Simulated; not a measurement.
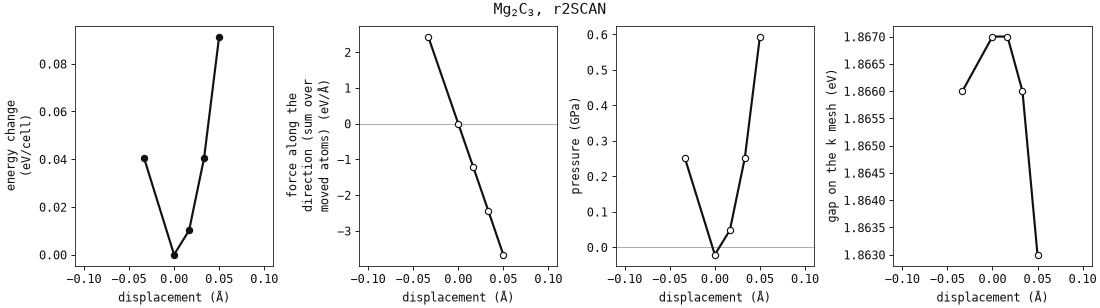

The picture above shows the energy change, force along the direction (sum over moved atoms), pressure and gap on the k mesh against displacement for Mg₂C₃, space group C2/m (No. 12).

Structure:
```yaml
crystal:
  lattice:
    - [2.38702, -2.33941, -0.00634]
    - [2.38702, 2.33941, -0.00634]
    - [-1.22536, 0.00000, 4.85842]
  atoms:
    - { symbol: Mg, position: [0.80824, 0.80824, 0.19843] }
    - { symbol: Mg, position: [0.19176, 0.19176, 0.80157] }
    - { symbol: C, position: [0.30417, 0.30417, 0.26146] }
    - { symbol: C, position: [0.69583, 0.69583, 0.73854] }
    - { symbol: C, position: [0.50000, 0.50000, 0.50000] }
```

Calculation: one atom of a crystal moved along a line, all else fixed, by plane-wave density functional theory with PAW datasets, free energies less that of the undisturbed cell, pressure positive in compression; scalar-relativistic. Level: r2SCAN, no spin polarisation.

```
       setting                              value
   wave cutoff                             500 eV
        k mesh                              8×8×6
   occupations                           Gaussian
smearing width                            0.05 eV
       k shift             (0, 0, 0) (mesh steps)
         start                            relaxed
    moved atom                                  5
     direction  (0, 0, 1) (Cartesian unit vector)
```

The points at displacement −0.0667, 0.0333 and 0.1 follow from computed ones by symmetry.

The points at displacement −0.1000 Å, −0.0667 Å, 0.0667 Å, 0.0833 Å and 0.1000 Å are left out of the plot. What values does the calculation give there?

```json
{"displacement (Å)": "-0.1000", "energy change (eV/cell)": "0.3696", "force along the direction (sum over moved atoms) (eV/Å)": "7.5", "pressure (GPa)": "2.443", "gap on the k mesh (eV)": "1.854"}
{"displacement (Å)": "-0.0667", "energy change (eV/cell)": "0.1631", "force along the direction (sum over moved atoms) (eV/Å)": "4.9", "pressure (GPa)": "1.074", "gap on the k mesh (eV)": "1.861"}
{"displacement (Å)": "0.0667", "energy change (eV/cell)": "0.1631", "force along the direction (sum over moved atoms) (eV/Å)": "-4.9", "pressure (GPa)": "1.074", "gap on the k mesh (eV)": "1.861"}
{"displacement (Å)": "0.0833", "energy change (eV/cell)": "0.2553", "force along the direction (sum over moved atoms) (eV/Å)": "-6.2", "pressure (GPa)": "1.687", "gap on the k mesh (eV)": "1.857"}
{"displacement (Å)": "0.1000", "energy change (eV/cell)": "0.3696", "force along the direction (sum over moved atoms) (eV/Å)": "-7.5", "pressure (GPa)": "2.443", "gap on the k mesh (eV)": "1.854"}
```

Cost: 6 of the runs behind this (r2SCAN single point; inputs of 5 atoms) took 16 to 21 s of wall time each (median 21 s), on one thread of Arm Neoverse V2. Launch command: `dft run input.yaml --threads 1 --pin off --max-ram 2560MiB --backend cpu --events-out ev --progress --plain --runs-dir out`. The hosts were shared with other jobs. The program was a development build.
